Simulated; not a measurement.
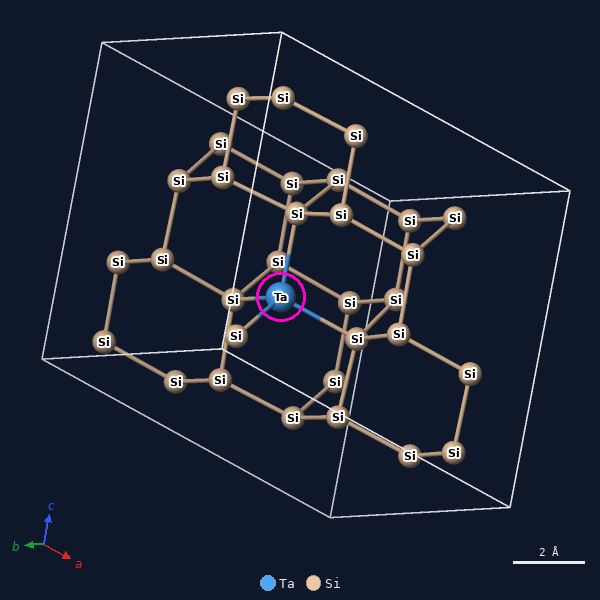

We look at a ball-and-stick model of the crystal from a general direction. The supercell is outlined; an atom on or near a face, edge or corner is repeated at each equivalent position. The host is Si, in a cell of 32 sites, and the cell is neutral. A ring marks the defect's site.

> Describe the defect.

Tantalum on a silicon site (a substitutional impurity). It is bonded to four Si in a tetrahedral arrangement at about 2.5 Å.

Method used: DFT PBEsol, scalar-relativistic, plane waves, PAW. It ran with a 420 eV plane-wave basis, k-point mesh 2×2×2, Gaussian smearing of 0.02 eV, collinear spins.

> Does the calculation give a net moment?

Yes, a net moment of 1.0 μB per cell in this solution, though bands are partly filled on the k-mesh, so it needn't be a moment of the defect.

The atoms were relaxed in the host's cell with DFT PBEsol, scalar-relativistic, plane waves, PAW.

Time and hardware: the PBEsol relaxation behind this (32 atoms in its input) needed 46 s on 8 threads of Intel Xeon at 2.5 GHz (Skylake/Cascade Lake), with a peak memory of 1.6 GiB. The machine was shared, so the time is rough. The program was a development build.
